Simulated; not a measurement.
System: GaFe₃, space group Pm-3m (No. 221).

Input file:
```
crystal:
  lattice:
    - [3.7010004599, 0.0, 0.0]
    - [0.0, 3.7010004599, 0.0]
    - [0.0, 0.0, 3.7010004599]
  atoms:
    - { symbol: Ga, position: [0.0, 0.0, 0.0] }
    - { symbol: Fe, position: [0.0, 0.5, 0.5], spin: 2.68 }
    - { symbol: Fe, position: [0.5, 0.0, 0.5], spin: 2.68 }
    - { symbol: Fe, position: [0.5, 0.5, 0.0], spin: 2.68 }
basis:
  ecutwfc: 420
  ecutrho_ratio: 4
kpoints:
  mp_grid: { grid: [8, 8, 8] }
  band_path:
    path:
      - [[0.0, 0.0, 0.0], [0.0, 0.5, 0.0], [0.5, 0.5, 0.0], [0.0, 0.0, 0.0], [0.5, 0.5, 0.5], [0.0, 0.5, 0.0]]
      - [[0.5, 0.5, 0.5], [0.5, 0.5, 0.0]]
    npoints: 6
hamiltonian:
  xc: pbe
scf:
  occupations: { method: gaussian, width: 0.05 }
  lower_state_search: "off"
output:
  forces: true
  stress: true
  eigenvalues: true
  populations: true
  eigenstates:
    nscf_kmesh: { grid: [8, 8, 8] }
    top_band: c66
    exchange_couplings: { magnetic: [{ site: 1 }, { site: 2 }, { site: 3 }] }
    magnetocrystalline_anisotropy: {}
magnetization:
  spin_polarized: true
checkpoint:
  read: start.run
  write: ck
  compress: false
  write_wavefunctions: false
  write_every: 100000
```

Launched with:
```bash
dft run input.yaml --threads 4 --pin off --max-ram 9216MiB --backend cpu --events-out ev --progress --plain --runs-dir out
```

Calculation: plane-wave density functional theory, PAW datasets, Gaussian smearing 0.05 eV: exchange couplings of a collinear magnet by the force theorem, energy is minus the sum of J e_i.e_j over ordered pairs of unit vectors (each pair twice, positive J parallel). Level: PBE, collinear spin. The state reached is ferromagnetic.

PAW set soft_2; wave cutoff 420 eV; k mesh 8×8×8.

What does the calculation give for the exchange couplings J of atom 2 (Fe) to its nearest 10 shells of magnetic neighbours? The cases: 2.62 Å 1; 2.62 Å 2; 3.70 Å 1; 3.70 Å 2; 4.53 Å 1; 4.53 Å 2; 5.23 Å 1; 5.23 Å 2; 5.85 Å 1; 5.85 Å 2.

The nearest shell has J = 22 meV, which favours parallel moments. The least value, −2.0 meV, is that of 4.53 Å 1 and 4.53 Å 2, and the largest, 22.0 meV, that of 2.62 Å 1 and 2.62 Å 2. In rising order: 4.53 Å 1 (−2.0), 4.53 Å 2 (−2.0), 5.23 Å 1 (−0.1), 5.85 Å 1 (0.4), 5.85 Å 2 (0.4), 5.23 Å 2 (2.8), 3.70 Å 2 (5.9), 3.70 Å 1 (10.7), 2.62 Å 1 (22.0), 2.62 Å 2 (22.0), in meV. The number of such neighbours is 4 for 2.62 Å 1, 4 for 2.62 Å 2, 2 for 3.70 Å 1, 4 for 3.70 Å 2, 8 for 4.53 Å 1, 8 for 4.53 Å 2, 8 for 5.23 Å 1, 4 for 5.23 Å 2, 8 for 5.85 Å 1 and 8 for 5.85 Å 2. The partner atom is 3 for 2.62 Å 1, 4 for 2.62 Å 2, 2 for 3.70 Å 1, 2 for 3.70 Å 2, 3 for 4.53 Å 1, 4 for 4.53 Å 2, 2 for 5.23 Å 1, 2 for 5.23 Å 2, 3 for 5.85 Å 1 and 4 for 5.85 Å 2.

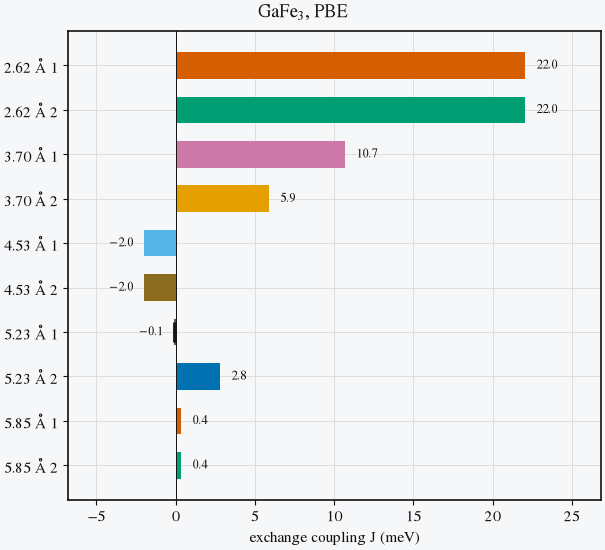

Limits of the calculation: a known weakness of the program can leave such a cell on a higher state.

Run time: the PBE single point behind this (4 atoms in its input) took 1.7 min (wall time) on 4 threads of Intel Xeon Platinum 8488C (Sapphire Rapids), with a peak memory of 1.3 GiB. The host was shared, and the program was a development build.
